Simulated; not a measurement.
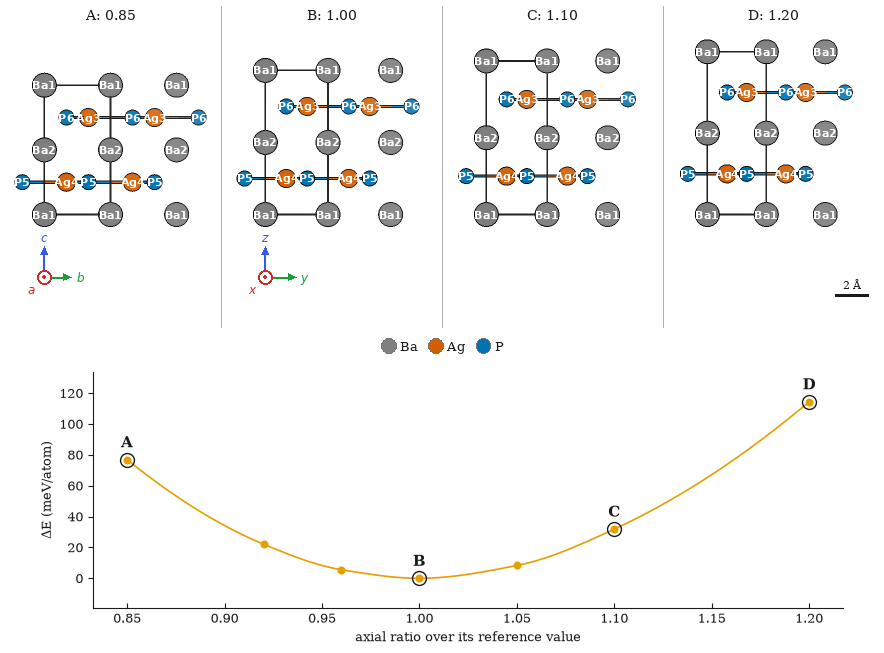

A scan of solid BaAgP (P6_3/mmc): the ratio of the cell's length along z to its lengths across, counted as 1 for the reference, is changed at fixed volume (a c/a path), with the atoms kept at their fractional coordinates. x, y and z are the Cartesian axes of the input. The lettered frames are marked on the plot. A ball-and-stick model of the cell of the calculation, repeated 1 × 2 × 1 with one cell outlined, seen along the a axis.

These are results of DFT PBE, scalar-relativistic, plane waves, PAW, not measurements. Settings: plane-wave cutoff 420 eV; k-point mesh 12 × 12 × 4; occupations gaussian; smearing width 0.03 eV; no spin polarisation. Energies (free energies at the smearing named) are counted from the relaxed crystal.

Q: Read off the main features of the energy profile.

A: The lowest computed point lies at the relative ratio 1.00 (0.0 meV/atom). The distortion keeps the space group P6_3/mmc. At the relative ratio 1.20 the cell of the drawing goes a 4.515 → 4.248 Å, b 4.515 → 4.248 Å, c 8.999 → 10.162 Å. The band gap on the mesh, 0.18 eV in the reference, closes at 1.05, 1.10, 1.20.

The computed points:

```tsv
axial ratio over its reference value	ΔE (meV/atom)
0.85	76.9
0.92	22.1
0.96	5.6
1.00	0.0
1.05	8.3
1.10	31.9
1.20	114.4
```

Run times: 7 of the runs behind this (PBE single point; inputs of 6 atoms) took 19 to 28 s of wall time each (median 20 s), on one thread of Arm Neoverse V2. Launch command: `dft run input.yaml --threads 1 --pin off --max-ram 2560MiB --backend cpu --events-out ev --progress --plain --runs-dir out`. The hosts were shared, so the times are rough. The program was a development build.
